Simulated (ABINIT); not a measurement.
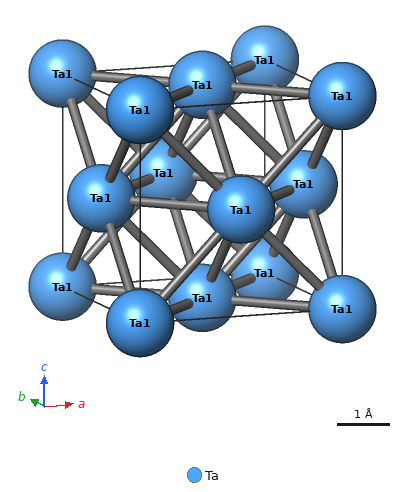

Fig. 1: The structure (ball-and-stick view of the cell 4 times as large as that of the calculation, set on its symmetry axes, seen slightly off an axis; atoms are numbered from 1 in the order of the input). An atom can appear more than once, as a periodic image.

# Elastic calculation of Ta (part 1 of 2)

System: Ta (Fm-3m, 1 atom in the cell).
Method: Kohn-Sham DFT of a periodic cell, PBEsol, PseudoDojo NC SR PBEsol v0.4.1 standard, no spin polarisation (ABINIT 10.8.3).

The structure derives from an entry of the Crystallography Open Database.

Input
```
# Datasets
ndtset 2

# Pseudopotentials
pp_dirpath "./"
pseudos "Ta.upf"

# Structure
acell 3*1.0 Angstrom
rprim
     0.0000000000     2.0934229300     2.0934229300
     2.0934229300     0.0000000000     2.0934229300
     2.0934229300     2.0934229300     0.0000000000
ntypat 1
znucl 73
natom 1
typat 1
chkprim 0
chksymtnons 0
tolsym 1.0e-6
xred
            0.0            0.0            0.0

# Plane-wave basis
ecut 29.0
ecutsm 0.5

# k points
ngkpt 16 16 16
nshiftk 1
shiftk 0.0 0.0 0.0

# Exchange and correlation
ixc -116133

# Bands and occupations
nband 15
occopt 7
tsmear 0.136 eV

# SCF cycle
nstep 80

# Output
prteig 0
prtebands 0
prtwf 0
prtden 0
prtpot 0

# Dataset 1: ground state
kptopt1 1
tolvrs1 1.0e-15
prtwf1 1
tolwfr1 1.0e-14
nbdbuf1 4
nline1 6

# Dataset 2: response at q = 0 to atomic displacements, strain
rfphon2 1
rfstrs2 3
rfatpol2 1 1
rfdir2 1 1 1
getwfk2 1
kptopt2 2
nqpt2 1
qpt2 0.0 0.0 0.0
tolvrs2 1.0e-8
```

File mrgddb.in
```
merged_DDB
Ta
2
runo_DS1_DDB
runo_DS2_DDB
```

File anaddb.abi
```
ddb_filepath "merged_DDB"
output_file "anaddb.abo"
outdata_prefix "ana"
asr 2
chneut 0
dipdip 0
dieflag 0
enunit 0
elaflag 3
instrflag 1
eivec 1
nph1l 1
qph1l 0.0 0.0 0.0 1.0
```

Run on 4 threads of Intel Xeon (Sapphire Rapids), 32 GiB of memory available, shared host.

Launch command:
```bash
mpirun --bind-to none -np 4 abinit run.abi > log 2>&1
mrgddb < mrgddb.in > mrgddb.log 2>&1
anaddb anaddb.abi > anaddb.log 2>&1
```

What the program printed
```
.Version 10.8.3 of ABINIT
 DATASET    1 : space group Fm -3 m (#225); Bravais cF (face-center cubic)
================================================================================
 Values of the parameters that define the memory need for DATASET  1.
     intxc =       0    ionmov =       0      iscf =       7    lmnmax =       8
     lnmax =       8     mgfft =      30  mpssoang =       4    mqgrid =    3001
     natom =       1  nloc_mem =       1    nspden =       1   nspinor =       1
    nsppol =       1      nsym =      48    n1xccc =    2501    ntypat =       1
    occopt =       7   xclevel =       2
       mpw =         940          nfft =       27000          nkpt =         145
================================================================================
================================================================================

 DATASET    2 : space group Fm -3 m (#225); Bravais cF (face-center cubic)
================================================================================
 Values of the parameters that define the memory need for DATASET  2 (RF).
     intxc =       0      iscf =       7    lmnmax =       8     lnmax =       8
     mgfft =      30  mpssoang =       4    mqgrid =    3001     natom =       1
  nloc_mem =       1    nspden =       1   nspinor =       1    nsppol =       1
      nsym =      48    n1xccc =    2501    ntypat =       1    occopt =       7
   xclevel =       2
      nfft =       27000          nkpt =        2052
================================================================================
================================================================================

--------------------------------------------------------------------------------
------------- Echo of variables that govern the present computation ------------
--------------------------------------------------------------------------------
 -outvars: echo values of preprocessed input variables --------
            acell      1.8897261259E+00  1.8897261259E+00  1.8897261259E+00 Bohr
              amu      1.80947900E+02
          chkprim           0
      chksymtnons           0
             ecut      2.90000000E+01 Hartree
           ecutsm      5.00000000E-01 Hartree
           getwfk1          0
           getwfk2          1
                       outvar_i_n : Printing only first  50 k-points.
              ixc     -116133
           jdtset        1    2
                       outvar_i_n : Printing only first  50 k-points.
           kptopt1          1
           kptopt2          2
         kptrlatt       16    0    0      0   16    0      0    0   16
          kptrlen      8.95139712E+01
            natom           1
            nband1         15
            nband2         15
           nbdbuf1          4
           nbdbuf2          2
           ndtset           2
            ngfft          30      30      30
             nkpt1        145
             nkpt2       2052
            nline1          6
            nline2          4
             nqpt1          0
             nqpt2          1
            nstep          80
             nsym          48
           ntypat           1
                       prtocc : prtvol=0, do not print more k-points.
                       prtocc : prtvol=0, do not print more k-points.
           occopt           7
        optdriver1          0
        optdriver2          1
           prtden           0
        prtebands           0
           prteig           0
            prtwf1          1
            prtwf2          0
           rfphon1          0
           rfphon2          1
           rfstrs1          0
           rfstrs2          3
            rprim      0.0000000000E+00  2.0934229300E+00  2.0934229300E+00
                       2.0934229300E+00  0.0000000000E+00  2.0934229300E+00
                       2.0934229300E+00  2.0934229300E+00  0.0000000000E+00
          spgroup         225
           tolsym      1.00000000E-06
           tolvrs1     1.00000000E-15
           tolvrs2     1.00000000E-08
           tolwfr1     1.00000000E-14
           tolwfr2     0.00000000E+00
           tsmear      4.99790782E-03 Hartree
            typat      1
                       outvars : Printing only first  50 k-points.
            znucl       73.00000

================================================================================

 chkinp: Checking input parameters for consistency, jdtset=   1.

 chkinp: Checking input parameters for consistency, jdtset=   2.

================================================================================
== DATASET  1 ==================================================================

--- !DatasetInfo
iteration_state: {dtset: 1, }
dimensions: {natom: 1, nkpt: 145, mband: 15, nsppol: 1, nspinor: 1, nspden: 1, mpw: 940, }
cutoff_energies: {ecut:  29.0, pawecutdg:  -1.0, }
electrons: {nelect:   1.30000000E+01, charge:   0.00000000E+00, occopt:   7.00000000E+00, tsmear:   4.99790782E-03, }
meta: {optdriver: 0, ionmov: 0, optcell: 0, iscf: 7, paral_kgb: 0, }
...

 Real(R)+Recip(G) space primitive vectors, cartesian coordinates (Bohr,Bohr^-1):
 R(1)=  0.0000000  3.9559960  3.9559960  G(1)= -0.1263904  0.1263904  0.1263904
 R(2)=  3.9559960  0.0000000  3.9559960  G(2)=  0.1263904 -0.1263904  0.1263904
 R(3)=  3.9559960  3.9559960  0.0000000  G(3)=  0.1263904  0.1263904 -0.1263904
 Unit cell volume ucvol=  1.2382192E+02 bohr^3
 Angles (23,13,12)=  6.00000000E+01  6.00000000E+01  6.00000000E+01 degrees

 getcut: wavevector=  0.0000  0.0000  0.0000  ngfft=  30  30  30
         ecut(hartree)=     29.000   => boxcut(ratio)=   2.21446

 getcut : COMMENT -
  Note that boxcut > 2.2 ; recall that boxcut=Gcut(box)/Gcut(sphere) = 2
  is sufficient for exact treatment of convolution.
  Such a large boxcut is a waste : you could raise ecut
  e.g. ecut=   35.552866 Hartrees makes boxcut=2

--- Pseudopotential description ------------------------------------------------
- pspini: atom type   1  psp file is ./Ta.upf
  73.00000  13.00000  180301                  znucl, zion, pspdat
12 -116133 3 -1 1432                          pspcod,pspxc,lmax,lloc,mmax
     nproj     2     2     2     2

   2.82201481E+02                                ecore*ucvol(ha*bohr**3)
--------------------------------------------------------------------------------

================================================================================

--- !BeginCycle
iteration_state: {dtset: 1, }
solver: {iscf: 7, nstep: 80, nline: 6, wfoptalg: 0, }
tolerances: {tolwfr: 1.00E-14, tolvrs: 1.00E-15, }
...

     iter   Etot(hartree)      deltaE(h)  residm     vres2
 ETOT  1  -65.050790502121    -6.505E+01 5.154E-02 2.174E+01
 ETOT  2  -65.071792399742    -2.100E-02 3.589E-06 1.491E+00
 ETOT  3  -65.072092382300    -3.000E-04 1.908E-05 7.677E-04
 ETOT  4  -65.072092574464    -1.922E-07 1.151E-08 4.441E-06
 ETOT  5  -65.072092575231    -7.674E-10 7.280E-11 7.823E-09
 ETOT  6  -65.072092575230     5.400E-13 7.438E-14 4.211E-11
 ETOT  7  -65.072092575231    -4.547E-13 9.748E-15 1.099E-12
 ETOT  8  -65.072092575231     2.274E-13 9.691E-15 8.306E-15
 ETOT  9  -65.072092575231    -7.390E-13 9.733E-15 1.702E-18

 At SCF step    9  max residual=  9.73E-15 < tolwfr=  1.00E-14 AND vres2   =  1.70E-18 < tolvrs=  1.00E-15 =>converged.

 Cartesian components of stress tensor (hartree/bohr^3)
  sigma(1 1)=  4.08199358E-05  sigma(3 2)=  0.00000000E+00
  sigma(2 2)=  4.08199358E-05  sigma(3 1)=  0.00000000E+00
  sigma(3 3)=  4.08199358E-05  sigma(2 1)=  0.00000000E+00

--- !ResultsGS
iteration_state: {dtset: 1, }
comment   : Summary of ground state results
lattice_vectors:
- [  0.0000000,   3.9559960,   3.9559960, ]
- [  3.9559960,   0.0000000,   3.9559960, ]
- [  3.9559960,   3.9559960,   0.0000000, ]
lattice_lengths: [   5.59462,    5.59462,    5.59462, ]
lattice_angles: [ 60.000,  60.000,  60.000, ] # degrees, (23, 13, 12)
lattice_volume:   1.2382192E+02
convergence: {deltae: -7.390E-13, res2:  1.702E-18, residm:  9.733E-15, diffor: null, }
etotal    :  -6.50720926E+01
entropy   :   0.00000000E+00
fermie    :   4.95539080E-01
cartesian_stress_tensor: # hartree/bohr^3
- [  4.08199358E-05,   0.00000000E+00,   0.00000000E+00, ]
- [  0.00000000E+00,   4.08199358E-05,   0.00000000E+00, ]
- [  0.00000000E+00,   0.00000000E+00,   4.08199358E-05, ]
pressure_GPa:  -1.2010E+00
xred      :
- [  0.0000E+00,   0.0000E+00,   0.0000E+00, Ta]
cartesian_forces: # hartree/bohr
- [ -0.00000000E+00,  -0.00000000E+00,  -0.00000000E+00, ]
force_length_stats: {min:   0.00000000E+00, max:   0.00000000E+00, mean:   0.00000000E+00, }
...

 Integrated electronic density in atomic spheres:
 ------------------------------------------------
 Atom  Sphere_radius  Integrated_density
    1        2.00000          9.25898661
================================================================================

 ----iterations are completed or convergence reached----

 Mean square residual over all n,k,spin=   30.633E-16; max=  97.334E-16
 reduced coordinates (array xred) for    1 atoms
       0.000000000000      0.000000000000      0.000000000000
 rms dE/dt=  0.0000E+00; max dE/dt=  0.0000E+00; dE/dt below (all hartree)
    1       0.000000000000      0.000000000000      0.000000000000

 cartesian coordinates (angstrom) at end:
    1      0.00000000000000     0.00000000000000     0.00000000000000

 cartesian forces (hartree/bohr) at end:
    1     -0.00000000000000    -0.00000000000000    -0.00000000000000
 frms,max,avg= 0.0000000E+00 0.0000000E+00   0.000E+00  0.000E+00  0.000E+00 h/b

 cartesian forces (eV/Angstrom) at end:
    1     -0.00000000000000    -0.00000000000000    -0.00000000000000
 frms,max,avg= 0.0000000E+00 0.0000000E+00   0.000E+00  0.000E+00  0.000E+00 e/A
 length scales=  1.889726125908  1.889726125908  1.889726125908 bohr
              =  1.000000000000  1.000000000000  1.000000000000 angstroms
 Fermi (or HOMO) energy (hartree) =   0.49554   Average Vxc (hartree)=  -0.48287
 Eigenvalues (hartree) for nkpt= 145  k points:
 kpt#   1, nband= 15, wtk=  0.00024, kpt=  0.0000  0.0000  0.0000 (reduced coord)
  -1.98614   -0.73447   -0.73447   -0.73447    0.19384    0.51190    0.51190    0.51190
   0.62534    0.62534    0.94499    1.12235    1.12235    1.12235    1.26175
      occupation numbers for kpt#   1
   2.00000    2.00000    2.00000    2.00000    2.00000    0.00000    0.00000    0.00000
   0.00000    0.00000    0.00000    0.00000    0.00000    0.00000    0.00000
 prteigrs : prtvol=0 or 1, do not print more k-points.

--- !EnergyTerms
iteration_state     : {dtset: 1, }
comment             : Components of total free energy in Hartree
kinetic             :  1.71135158705230E+01
hartree             :  7.42972785969681E+00
xc                  : -1.46899096711348E+01
Ewald energy        : -4.89662837032817E+01
psp_core            :  2.27909149126615E+00
local_psp           : -3.27918032522444E+01
non_local_psp       :  4.55400007973888E+00
internal            : -6.50716613254361E+01
'-kT*entropy'       : -4.31249795358588E-04
total_energy        : -6.50720925752315E+01
total_energy_eV     : -1.77070184489886E+03
band_energy         : -6.43593887265809E+00
...

 Cartesian components of stress tensor (hartree/bohr^3)
  sigma(1 1)=  4.08199358E-05  sigma(3 2)=  0.00000000E+00
  sigma(2 2)=  4.08199358E-05  sigma(3 1)=  0.00000000E+00
  sigma(3 3)=  4.08199358E-05  sigma(2 1)=  0.00000000E+00

-Cartesian components of stress tensor (GPa)         [Pressure= -1.2010E+00 GPa]
- sigma(1 1)=  1.20096398E+00  sigma(3 2)=  0.00000000E+00
- sigma(2 2)=  1.20096398E+00  sigma(3 1)=  0.00000000E+00
- sigma(3 3)=  1.20096398E+00  sigma(2 1)=  0.00000000E+00

================================================================================
== DATASET  2 ==================================================================

--- !DatasetInfo
iteration_state: {dtset: 2, }
dimensions: {natom: 1, nkpt: 2052, mband: 15, nsppol: 1, nspinor: 1, nspden: 1, mpw: 941, }
cutoff_energies: {ecut:  29.0, pawecutdg:  -1.0, }
electrons: {nelect:   1.30000000E+01, charge:   0.00000000E+00, occopt:   7.00000000E+00, tsmear:   4.99790782E-03, }
meta: {optdriver: 1, rfphon: 1, rfstrs: 3, }
...

 mkfilename : getwfk/=0, take file _WFK from output of DATASET   1.

 Real(R)+Recip(G) space primitive vectors, cartesian coordinates (Bohr,Bohr^-1):
 R(1)=  0.0000000  3.9559960  3.9559960  G(1)= -0.1263904  0.1263904  0.1263904
 R(2)=  3.9559960  0.0000000  3.9559960  G(2)=  0.1263904 -0.1263904  0.1263904
 R(3)=  3.9559960  3.9559960  0.0000000  G(3)=  0.1263904  0.1263904 -0.1263904
 Unit cell volume ucvol=  1.2382192E+02 bohr^3
 Angles (23,13,12)=  6.00000000E+01  6.00000000E+01  6.00000000E+01 degrees
 setup1 : take into account q-point for computing boxcut.

 getcut: wavevector=  0.0000  0.0000  0.0000  ngfft=  30  30  30
         ecut(hartree)=     29.000   => boxcut(ratio)=   2.21446
```

Hardware: 4 MPI ranks of Intel Xeon Platinum 8488C (Sapphire Rapids).
